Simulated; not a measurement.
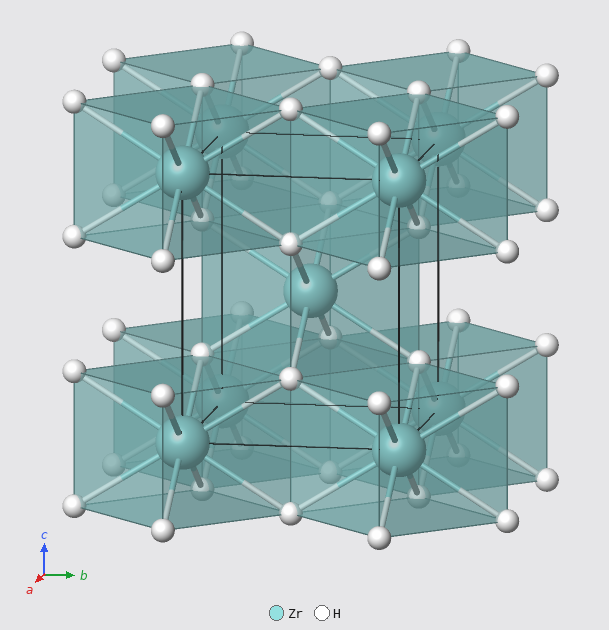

Drawn in the polyhedral manner and seen slightly off an axis. The frame is the conventional unit cell; atoms at its boundary are shown with their periodic copies. Some neighbours outside the box are added.

ZrH2, space group I4/mmm (No. 139), a = 3.536 Å, b = 3.536 Å, c = 4.413 Å, α = 90.00°, β = 90.00°, γ = 90.00°. Origin of the cell: a structure listed in the Materials Project. Earlier steps of the study may have refined or changed the cell and positions. It went into a calculation with the program.

This one geometry was computed with an electronic-structure code (DFT, plane waves, PAW) at three levels of theory: r2SCAN, PBE and PBEsol.

> Which level gives the highest pressure at this volume, and what does that say about its equilibrium volume?

Highest: PBE (0.0 GPa), which points to the largest equilibrium volume. Lowest, with the smallest volume: PBEsol (-3.9 GPa). Levels within 0.5 GPa of each other can't be told apart.

> How does the band gap change with the level of theory?

All levels give a metal.

> Collect the results in a table.

| level | cutoff (eV) | k-mesh of the run's cell | gap (eV) | pressure (GPa) |
| --- | --- | --- | --- | --- |
| r2SCAN | 500 | 18×18×18 | metal | -0.7 |
| PBE | 420 | 18×18×18 | metal | 0.0 |
| PBEsol | 420 | 18×18×18 | metal | -3.9 |

Gaps are taken on the k-mesh or band path of each run.

Wall-clock times with 3 atoms in the input: PBE single point, 50 s; PBEsol single point, 51 s; r2SCAN single point, 77 s. They ran on one thread of Intel Xeon Platinum 8259CL (Skylake/Cascade Lake). Launch command: `dft run input.yaml --threads 1 --pin off --max-ram 2560MiB --backend cpu --events-out ev --progress --plain --runs-dir out`. Each time covers all that its run computed. The hosts were shared, and the program was a development build.
